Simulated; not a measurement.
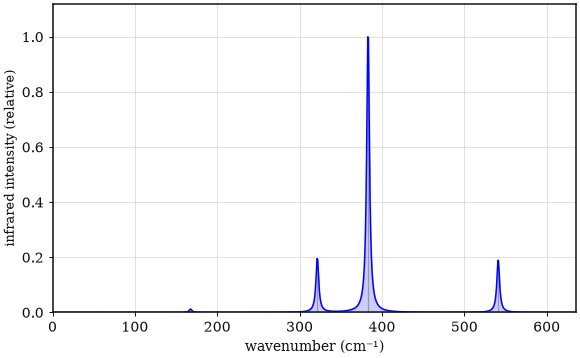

The figure shows the infrared spectrum of the zone-centre phonons for ZnGa₂O₄, space group Fd-3m (No. 227). Lines are broadened by Lorentzians of 4 cm⁻¹ full width; the spectrum is scaled to its strongest line. These are zero-field (TO) frequencies; inactive modes don't show.

The given structure:
```yaml
crystal:
  lattice:
    - [0.00000, 4.16985, 4.16985]
    - [4.16985, 0.00000, 4.16985]
    - [4.16985, 4.16985, 0.00000]
  atoms:
    - { symbol: Zn, position: [0.50000, 0.50000, 0.50000] }
    - { symbol: Zn, position: [0.75000, 0.75000, 0.75000] }
    - { symbol: Ga, position: [0.12500, 0.12500, 0.62500] }
    - { symbol: Ga, position: [0.12500, 0.62500, 0.12500] }
    - { symbol: Ga, position: [0.62500, 0.12500, 0.12500] }
    - { symbol: Ga, position: [0.12500, 0.12500, 0.12500] }
    - { symbol: O, position: [0.88631, 0.34106, 0.88631] }
    - { symbol: O, position: [0.36369, 0.36369, 0.90894] }
    - { symbol: O, position: [0.36369, 0.36369, 0.36369] }
    - { symbol: O, position: [0.90894, 0.36369, 0.36369] }
    - { symbol: O, position: [0.88631, 0.88631, 0.88631] }
    - { symbol: O, position: [0.34106, 0.88631, 0.88631] }
    - { symbol: O, position: [0.36369, 0.90894, 0.36369] }
    - { symbol: O, position: [0.88631, 0.88631, 0.34106] }
```

How it was computed, with an electronic-structure code: infrared-active and silent optical phonons at the zone centre of an insulator with atoms at rest in the given cell, intensity summed over the level, zero macroscopic field, imaginary frequencies are negative; PAW. Level: PBEsol, no spin polarisation.

- wave cutoff: 420 eV
- k mesh: 6×6×6
- occupations: fixed
- pressure: 0 GPa

Question: Which are the strongest infrared lines?

Answer: The strongest infrared line is at 383.1 cm⁻¹, followed by 321.5 (19 % of it) and 541.1 (18 % of it).

Cost: the PBEsol phonon run behind this needed 3.4 min of wall time on 4 threads of Arm Neoverse V2, with a peak memory of 3.3 GiB. The command was `dft run input.yaml --threads 4 --pin off --max-ram 12288MiB --backend cpu --events-out ev --progress --plain --runs-dir out`. The host was shared, and the program was a development build.
